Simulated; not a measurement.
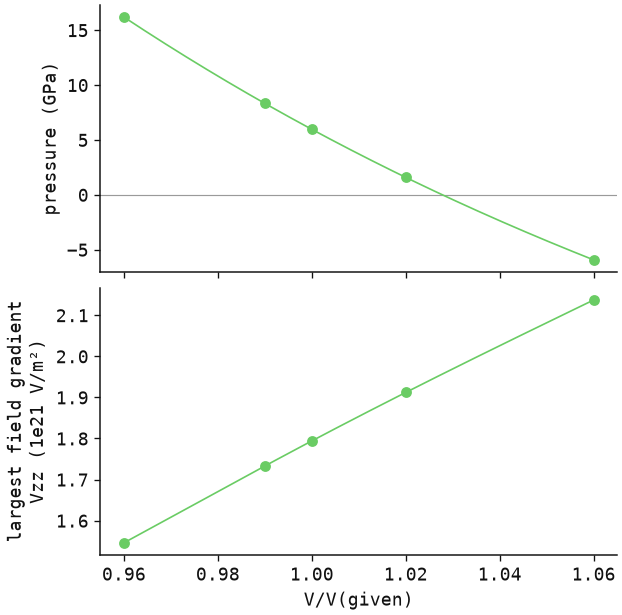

How it was computed, with an electronic-structure code: periodic Kohn-Sham DFT of a crystal at fixed atoms, scaled to the stated factor times the given cell; pressure positive in compression. Level: PBE.

```json
{"setting": "method", "value": "all-electron PAW"}
{"setting": "relativity", "value": "scalar"}
{"setting": "k mesh", "value": "13×13×13"}
{"setting": "occupations", "value": "Fermi–Dirac"}
{"setting": "smearing width", "value": "0.08 eV"}
{"setting": "nucleus", "value": "Gaussian"}
```

Cell as given: a = 5.458 Å, b = 5.458 Å, c = 5.458 Å, α = 139.43°, β = 139.43°, γ = 58.73°; 6 atoms.

Pressure and largest field gradient Vzz against V/V(given) for TiO₂, space group I4_1/amd (No. 141).

V(given) is 11.36 Å³/atom.

The pressure falls from 16.2 GPa at V/V(given) 0.96 to −5.9 GPa at 1.06, and changes sign near 1.03. The largest field gradient Vzz rises from 1.546 1e21 V/m² at V/V(given) 0.96 to 2.137 1e21 V/m² at 1.06. The volume at zero pressure from a fit of the pressures is 11.7 Å³/atom. The bulk modulus from that fit is 206 GPa.

Caveats: the atomic fractions, and in a volume scan the shape, are frozen while scaling, which makes layered, chain and framework solids too stiff.

Time and hardware: 5 timed runs behind this (inputs of 6 atoms) needed 65 to 70 s of wall time each (median 67 s), on 2 threads of Arm Neoverse V2 or Intel Xeon Platinum 8375C (Ice Lake). Launch command: `dft run input.yaml --threads 2 --pin off --max-ram 6144MiB --backend cpu --events-out ev --progress --plain --runs-dir out`. The hosts were shared, and the program was a development build.
